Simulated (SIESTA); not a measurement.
**A series of single points on Sr**

System: Sr (Fm-3m, 1 atom in the cell).
Method: Kohn-Sham DFT of a periodic cell, PBE, PseudoDojo 0.4 standard, converted to PSML, no spin polarisation (SIESTA 5.4.2).

The 7 runs differ only in the geometry, by an even scaling of the cell at fixed fractional positions. The structure derives from an entry of the Crystallography Open Database.

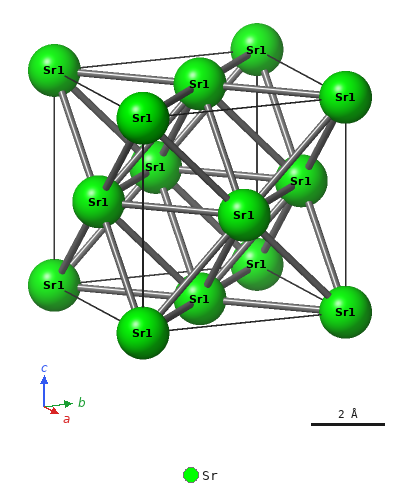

Figure 1. The structure of run 4 (ball-and-stick view of the cell 4 times as large as that of the calculation, set on its symmetry axes, seen slightly off an axis; atoms are numbered from 1 in the order of the input). An atom can appear more than once, as a periodic image.

### Input of run 4
```
SystemName                      Strontium
SystemLabel                     Sr
NumberOfSpecies                 1
NumberOfAtoms                   1
%block ChemicalSpeciesLabel
  1  38 Sr
%endblock ChemicalSpeciesLabel

LatticeConstant                 1.0 Ang
%block LatticeVectors
     0.0000000000     3.0423500000     3.0423500000
     3.0423500000     0.0000000000     3.0423500000
     3.0423500000     3.0423500000     0.0000000000
%endblock LatticeVectors
AtomicCoordinatesFormat         Fractional
%block AtomicCoordinatesAndAtomicSpecies
     0.0000000000     0.0000000000     0.0000000000  1  Sr
%endblock AtomicCoordinatesAndAtomicSpecies

%block kgrid.MonkhorstPack
    8   0   0  0.0
    0   8   0  0.0
    0   0   8  0.0
%endblock kgrid.MonkhorstPack
XC.Functional                   GGA
XC.Authors                      PBE
PAO.BasisSize                   DZP
PAO.EnergyShift                 0.003 Ry
Mesh.Cutoff                     500 Ry
OccupationFunction              FD
ElectronicTemperature           0.05 eV
MaxSCFIterations                120
SCF.MustConverge                false
SCF.Mixer.Method                Pulay
SCF.Mixer.Weight                0.25
SCF.Mixer.History               8
SCF.DM.Tolerance                5.0e-05
SCF.H.Tolerance                 1.0e-03 eV
WriteForces                     true
Charge.Mulliken                 end
Charge.Hirshfeld                end
Charge.Voronoi                  end
SaveRho                         true
SaveElectrostaticPotential      true
%block PAO.Basis
  Sr 5
  n=4 0 2
    3.897 0.000
  n=5 0 2
    9.500 0.000
  n=4 1 2
    4.631 0.000
  n=5 1 1
    9.500
  n=4 2 1
    7.000
%endblock PAO.Basis
```

Command:
```bash
siesta Sr.fdf > Sr.out 2>&1
```

Run 3 has the same physical settings and fractional positions; its lattice vectors (Å) are:
```
   0.000000    3.021931    3.021931
   3.021931    0.000000    3.021931
   3.021931    3.021931    0.000000
```

### Results, with one run withheld

```csv
run,volume per atom (Å³),"free energy per atom, from the lowest run given (meV)",pressure (GPa)
1,52.940,1.80,0.40
2,54.067,0.00,0.12
3,55.193,?,?
4,56.319,1.83,−0.36
5,57.446,5.11,−0.57
6,58.572,9.79,−0.75
7,59.698,15.73,−0.93
```

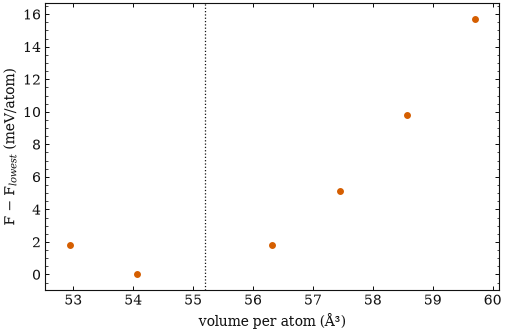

Figure 2. Free energy per atom of the runs given; the dotted line marks run 3.

Estimate the energy of run 3 from the others.

A cubic polynomial in V^(−2/3) (the Birch–Murnaghan form), fitted to the 6 runs given, misses them by at most 0.01 meV per atom. With x = V^(−2/3) − 0.06798 Å⁻², it reads F = 2.0575 − 2963.7 x + 9.8157e+05 x² − 1.9179e+06 x³ (meV per atom). At run 3 it gives 0.07 meV per atom, and the run itself gives 0.05. The slope of the fit gives a pressure −dF/dV of −0.13 GPa there, and the run prints −0.13 GPa. The fit has its minimum at 54.583 Å³ per atom, where V d²F/dV² gives 12.3 GPa: the bulk modulus at this level, since symmetry fixes the shape and the positions.

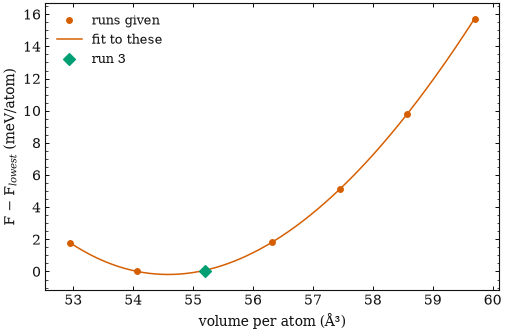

Figure 3. The fit and the withheld run.

### Some lines of the output (run 3)
```
[...]
outcell: Cell volume (Ang**3)        :     55.1929
stepf: Fermi-Dirac step function
siesta: Etot    =      -931.344721
siesta: FreeEng =      -931.353475
        iscf     Eharris(eV)        E_KS(eV)     FreeEng(eV)     dDmax    Ef(eV) dHmax(eV)
siesta: E_KS(eV) =             -931.3578
siesta: E_KS - E_eggbox =      -931.3578
siesta: Etot    =      -931.357818
siesta: FreeEng =      -931.366566
siesta:         Fermi =      -3.746347
siesta: Cell volume =         55.192949 Ang**3
    Orbital volume contribution        =           2.026592 eV
```

Notes: Points of doubt noted for this run: mulliken charges mean little with such far-reaching orbitals. With a small basis of atomic orbitals these values can differ much from converged plane-wave results.

Cost: 7 timed runs behind this (PBE single point) needed 8.3 to 9.7 s of wall time each (median 9.1 s), on one thread of Arm Neoverse V1. The hosts were shared with other jobs.
